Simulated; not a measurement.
Read the following structure.

```
CELL_PARAMETERS angstrom
2.93846 0.00000 0.00000
-1.46923 2.54478 0.00000
0.00000 0.00000 4.65063
ATOMIC_POSITIONS crystal
Ti 0.33333 0.66667 0.25000
Ti 0.66667 0.33333 0.75000
```

Characterise the structure given above.

Answer. The element is titanium. It belongs to space group P6_3/mmc (No. 194) and has a primitive hexagonal lattice. The prototype is hexagonal close-packed (Mg type). The cell holds two atoms. Ti is linked to twelve Ti in an anticuboctahedral arrangement at 2.88 to 2.94 Å. The bonds build a three-dimensional framework.

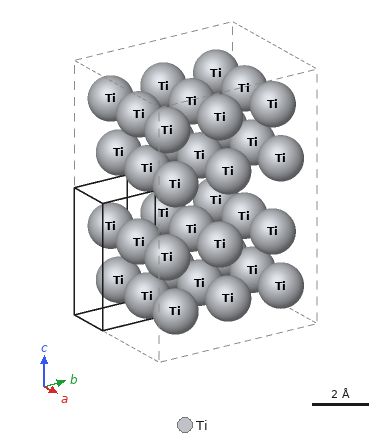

Drawn in the spheres-only manner and seen slightly off an axis. 3×3×2 cells are drawn; the solid outline is the conventional unit cell. Colours: titanium light grey.

The structure was taken from a structure as deposited in the Crystallography Open Database. Earlier steps of the study, as a rule a relaxation of our own, may have changed the cell and positions, so they can lie some per cent off the listed ones. An electronic-structure calculation with the program was run on it.

Timing: the PBE single point behind this (8 atoms in its input) needed 27 s of wall time on 2 threads of Arm Neoverse V1, with a peak memory of 0.78 GiB. Launch command: `dft run input.yaml --threads 2 --pin off --max-ram 5120MiB --backend cpu --events-out ev --progress --plain --runs-dir out`. The host was shared, and the program was a development build.
